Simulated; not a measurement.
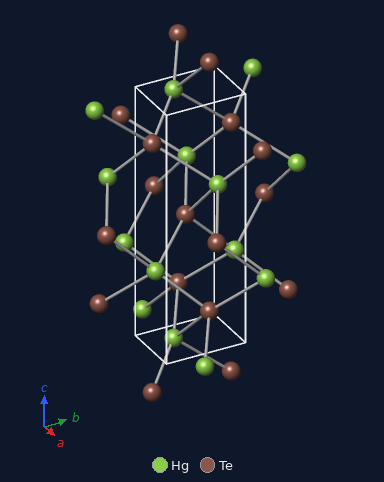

An orthographic ball-and-stick view of the structure, slightly off an axis. The parallelepiped is the conventional unit cell. Neighbours across the faces are drawn wherever a bond reaches them. Cell: a = 4.52 Å, b = 4.52 Å, c = 10.25 Å, α = 90.00°, β = 90.00°, γ = 120.00°.

Origin of the cell: a structure listed in the Materials Project. Earlier steps of the study may have refined or changed the cell and positions. A calculation with the program used it as input.

Q: What structure is drawn here?

A: The material is HgTe. The structure has P3_121 (No. 152) symmetry and a primitive hexagonal lattice. Cell content 3 Hg, 3 Te; Z = 3. Each Hg has four Te at about 2.8 to 3.1 Å. Te is coordinated by four Hg at about 2.8 to 3.1 Å. The bonds build a three-dimensional framework.

Run with an electronic-structure code, DFT PBE+D3(BJ), scalar-relativistic, plane waves, PAW and these settings: an energy cutoff of 420 eV, k-grid 12×12×4, Gaussian smearing of 0.02 eV, no spin polarisation.

Q: What is the electronic character?

A: A semiconductor at this level, with a gap of 0.43 eV, indirect.

Q: List the Bader charges.

A: Hg +0.10 e; Te -0.10 e.

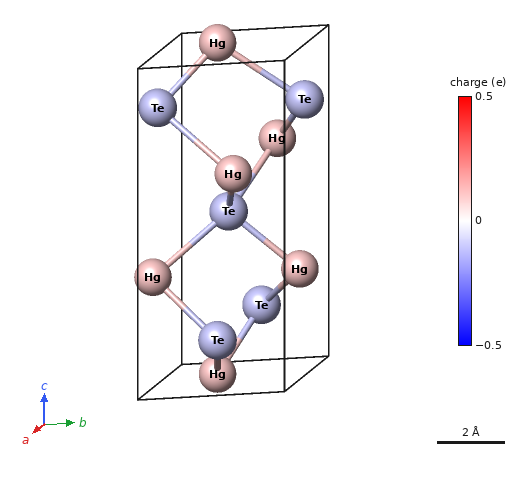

The atoms coloured by those charges. The run's cell of 6 atoms is drawn.

Q: Are forces and stress small enough to call this relaxed?

A: Yes. All forces vanish to within 0.01 eV/Å. The pressure is 0.0 GPa, close to zero.

A run of the PBE+D3(BJ) single point behind this (6 atoms in its input) took 6.3 min of wall time on one thread of Intel Xeon Platinum 8259CL (Skylake/Cascade Lake), with a peak memory of 1.6 GiB. The command was `dft run input.yaml --threads 1 --pin off --max-ram 2560MiB --backend cpu --events-out ev --progress --plain --runs-dir out`. The host was shared, and the program was a development build.
